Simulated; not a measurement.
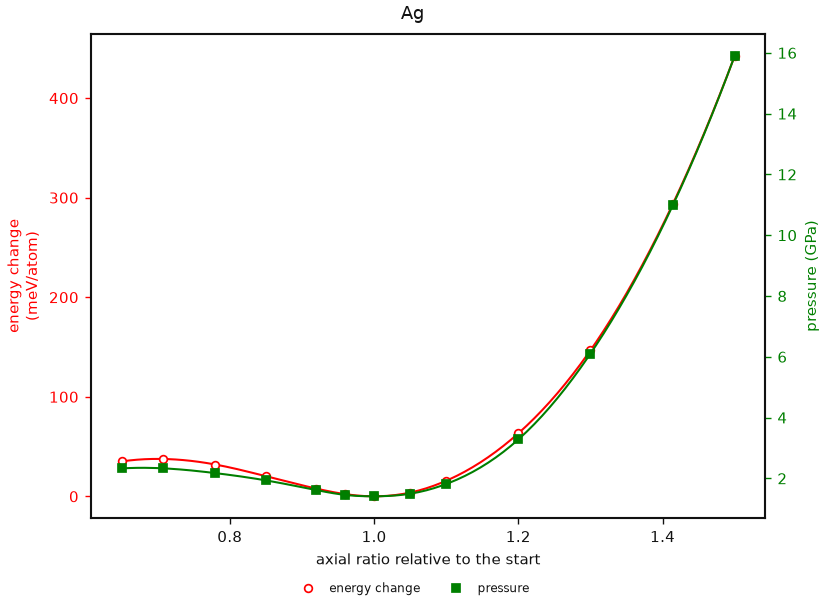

Calculation: deformation of a crystal at fixed volume, lengths along the axis scaled against those across it, fractional coordinates fixed, by plane-wave density functional theory with PAW datasets, free energies less that of the undisturbed cell, pressure positive in compression; scalar-relativistic. Level: r2SCAN, no spin polarisation.

| setting | value |
| --- | --- |
| wave cutoff | 500 eV |
| k mesh | 22×22×22 |
| occupations | Gaussian |
| smearing width | 0.15 eV |
| k shift | (0, 0, 0) (mesh steps) |
| start | as given |
| path | tetragonal |
| axis direction | (0, 0, 1) (Cartesian unit vector) |

Structure:
```xyz
1
Lattice="0.0000 2.0431 2.0431 2.0431 0.0000 2.0431 2.0431 2.0431 0.0000" Properties=species:S:1:pos:R:3 pbc="T T T"
Ag    0.0000    0.0000    0.0000
```

Energy change and pressure against relative axial ratio for Ag, space group Fm-3m (No. 225).

The energy change is 35 meV/atom at relative axial ratio 0.650 and 443 meV/atom at 1.500; the lowest computed point is at relative axial ratio 1.000 (0 meV/atom); the curve passes over a maximum at 0.707 (38 meV/atom) and turns down again towards the edge of the range. The pressure goes from 2.3 GPa at relative axial ratio 0.650 to 15.9 GPa at 1.500, not monotonically, with a low of 1.4 GPa at 1.000.

Keep in mind: reference crystal is not relaxed.

Timing: 13 of the runs behind this (r2SCAN single point) took 11 to 30 s of wall time each (median 22 s), on one thread of AMD EPYC 7R43 (Zen 3). Launch command: `dft run input.yaml --threads 1 --pin off --max-ram 2560MiB --backend cpu --events-out ev --progress --plain --runs-dir out`. The hosts were shared, so the times are rough. The program was a development build.
